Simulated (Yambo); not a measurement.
System: zincblende GaP, space group F-43m, 2 atoms in the primitive cell; cubic a = 5.451 Å. Starting point: PBEsol, PseudoDojo 0.4.1 SR PBEsol standard, no spin polarisation, no spin-orbit coupling, 6×6×6 k mesh, 762 eV cutoff, fixed occupations (Yambo). Many-body step: G0W0 with frequency dependence of W plasmon pole, bands in the response 109, bands in the self-energy 109, cutoff of the response matrix 5 Ry and cutoff of exchange and Vxc 56 Ry.

In PBEsol the smallest gap over these k points is 1.52 eV, with direct gaps of 1.72 eV at Γ, 2.70 eV at L and 4.23 eV at X.

Q: What does G0W0 give?

A: Over the k points that were corrected, the smallest gap goes from 1.52 eV in PBEsol (Γ to X) to 1.96 eV in G0W0 (Γ to X), a change of +0.44 eV (+29 %). Counted from the valence top, the lowest empty level moves by +0.55 eV at Γ, +0.53 eV at L and +0.44 eV at X; over the 16 points that were corrected the shifts run from +0.44 to +0.63 eV: a spread of 0.19 eV on a mean of 0.52 eV, so one scissor shift doesn't describe this level. Only two empty levels a point were corrected, so a higher one could drop under them. The top filled level also moves against the valence top, by −0.41 eV at (0.17, −0.50, −0.33). Down to 4.1 eV under the top, the filled levels drop by about 0.09 eV more for each eV of depth, so the valence band is stretched by about 9 %.

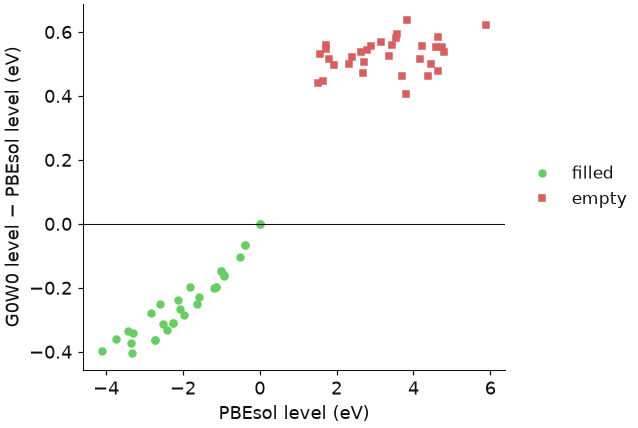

Change of each level from PBEsol to G0W0 against its PBEsol energy, both sets counted from their own valence top.

```
k point  PBEsol direct gap (eV)  G0W0 direct gap (eV)
      Γ                    1.72                  2.27
      L                    2.70                  3.43
      X                    4.23                  5.04
```

The potentials hold a filled d shell without the s and p states of that shell, which can shift GW and Hartree-Fock gaps by tenths of an eV. The k mesh is thin for GW. Measured GaP has its conduction bottom near X; the order of its valleys hangs on the functional and the volume. Bands, cutoffs and mesh are finite, so these values aren't at the basis limit.

The Yambo run behind this (2 atoms in its input) took 4.6 min (wall time) on one thread of Arm Neoverse V2. The host was shared, so the time is rough. The ground-state run before it isn't counted.
